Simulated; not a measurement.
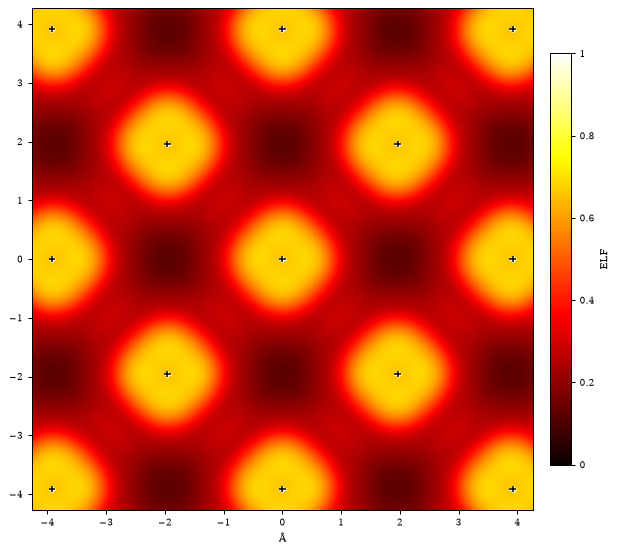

The electron localisation function on a plane through atoms (crosses mark nuclei in the plane).

Computed with DFT PBEsol, scalar-relativistic, plane waves, PAW.

Candidates:
A. HgPt, a = 3.83 Å, b = 4.20 Å, c = 4.20 Å, α = 90.00°, β = 90.00°, γ = 90.00°. Space group Amm2; changed on purpose from its base cell (all Pt atoms moved +0.150 Å, as atom 2 along Cartesian [1 -1 0]); not relaxed (largest force 0.7 eV/Å); computed pressure about 4 GPa in this cell.
B. Pt, a = 3.92 Å, b = 3.92 Å, c = 3.92 Å, α = 90.00°, β = 90.00°, γ = 90.00°. Space group Fm-3m.

Which system is this?

Answer. Candidate B: Pt on the (001) plane of the conventional cell, which holds Pt. Pt–Pt (2.77 Å): the ELF is about 0.30 at the midpoint (no localised pair shows between them).

Wall time of the runs: PBEsol cell relaxation, 9.9 s on one thread of Arm Neoverse V1; PBEsol single point (2 atoms), 71 s on one thread of Arm Neoverse N1. This isn't a like-for-like benchmark. The hosts were shared, so the times are rough. The program was a development build.
